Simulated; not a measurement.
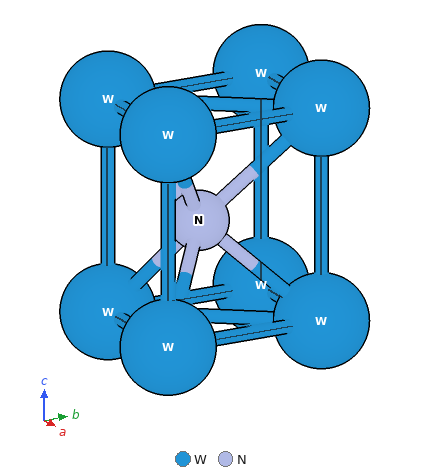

This ball-and-stick model is shown slightly off an axis. The lines enclose the conventional unit cell; boundary atoms appear with their images.

Cell dimensions are a = 2.89 Å, b = 2.89 Å, c = 2.83 Å, α = 90.00°, β = 90.00°, γ = 120.00°.

The composition is WN.

> What is the Hermann-Mauguin symbol of the space group?

P-6m2 (No. 187), with W on 1a and N on 1f.

> Which known structure type is this?

Tungsten carbide (WC) type.

> Which atoms are bonded to N?

Each N has six W in a trigonal prismatic arrangement at about 2.2 Å.

> What is the topology of the bonding, in broad terms?

The bonds build a three-dimensional framework.

Provenance: a structure as deposited in the Crystallography Open Database. Earlier steps of the study may have refined or changed the cell and positions. It went into a calculation with the program.

At this level of theory the cell isn't at rest (stretched, at -5 GPa), so its distances can differ from those at equilibrium, the more so the softer the solid.

A run of the PBEsol single point behind this (2 atoms in its input) took 2.1 s of wall time on one thread (processor not recorded). The program was a development build.
